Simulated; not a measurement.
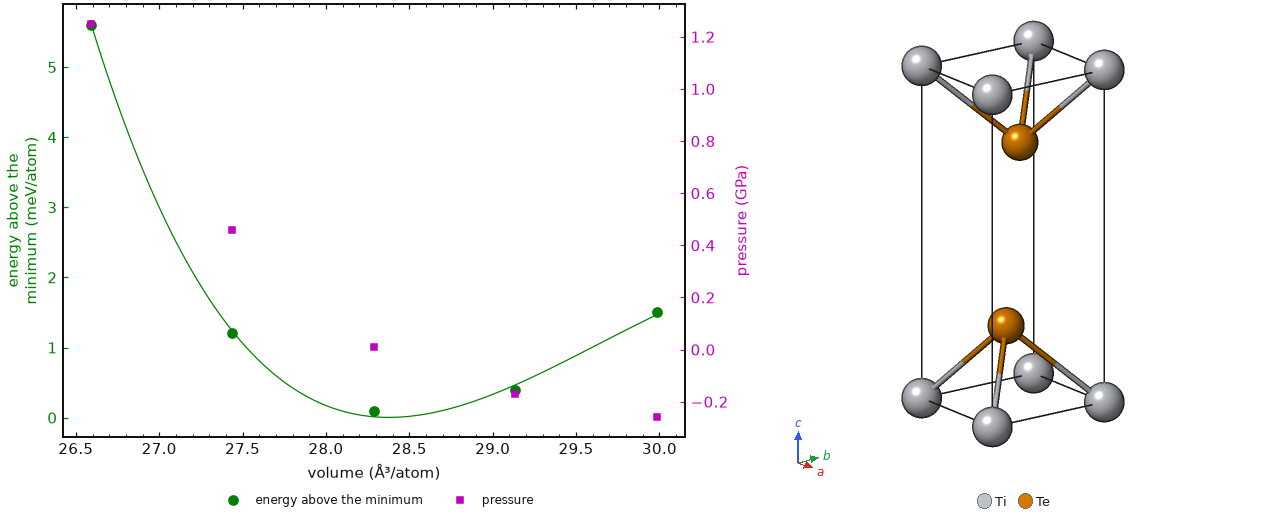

Calculation: third-order Birch-Murnaghan fit to density functional energies at scaled volumes of the given relaxed cell, shape and atoms relaxed at each volume (as far as symmetry leaves them free); energies count from the fitted minimum; plane waves with PAW datasets, Γ-centred k mesh. Level: PBE, no spin polarisation.

- wave cutoff: 420 eV
- k mesh: 12×12×8
- occupations: Gaussian
- smearing width: 0.1 eV

Cell as given: a = 3.769 Å, b = 3.769 Å, c = 6.898 Å, α = 90.00°, β = 90.00°, γ = 120.00°; 3 atoms.

Energy above the minimum and pressure against volume for TiTe₂, space group P-3m1 (No. 164). The conventional cell is drawn beside the plot.

A third-order Birch–Murnaghan fit gives V0 = 28.38 Å³/atom, B0 = 9.55 GPa. The energy above the minimum is 5.6 meV/atom at volume 26.591 Å³/atom and 1.5 meV/atom at 29.985 Å³/atom; the lowest computed point is at volume 28.288 Å³/atom (0.1 meV/atom), and no other minimum shows among the points. The pressure falls from 1.25 GPa at volume 26.591 Å³/atom to −0.26 GPa at 29.985 Å³/atom, and changes sign near 28.34 Å³/atom. The solid is metallic at every point.

Limits of the calculation: pressure derivative unusual; weakly bound, no dispersion correction.

Input of one of the runs behind the figure:
```
crystal:
  lattice:
    - [3.777, 0.0, 0.0]
    - [-1.8885, 3.2709779501, 0.0]
    - [0.0, 0.0, 6.498]
  atoms:
    - { symbol: Ti, position: [0.0, 0.0, 0.0] }
    - { symbol: Te, position: [0.6666666667, 0.3333333333, 0.2628] }
    - { symbol: Te, position: [0.3333333333, 0.6666666667, 0.7372] }
basis:
  ecutwfc: 420
kpoints:
  mp_grid: { grid: [12, 12, 8] }
hamiltonian:
  xc: pbe
scf:
  occupations: { method: gaussian, width: 0.1 }
output:
  forces: true
  stress: true
  eigenvalues: true
  write_density: true
  write_potential: true
  elf: true
  volumetric_format: npy
relax:
  adjacent_minimum: "off"
  f_tol: 0.005
  max_steps: 80
  cell: { stress_tol: 0.05 }
```

Launched with:
```bash
dft run input.yaml --threads 1 --pin off --max-ram 2560MiB --backend cpu --events-out ev --progress --plain --runs-dir out
```

Wall time of the runs with 3 atoms in the input, where recorded: PBE fixed-volume relaxation (4 runs), 81 s to 1.7 min each; PBE cell relaxation, 2.1 min. They ran on one thread of Arm Neoverse V1. The times give a sense of scale, and aren't a controlled comparison. The hosts were shared, so the times are rough. The program was a development build.
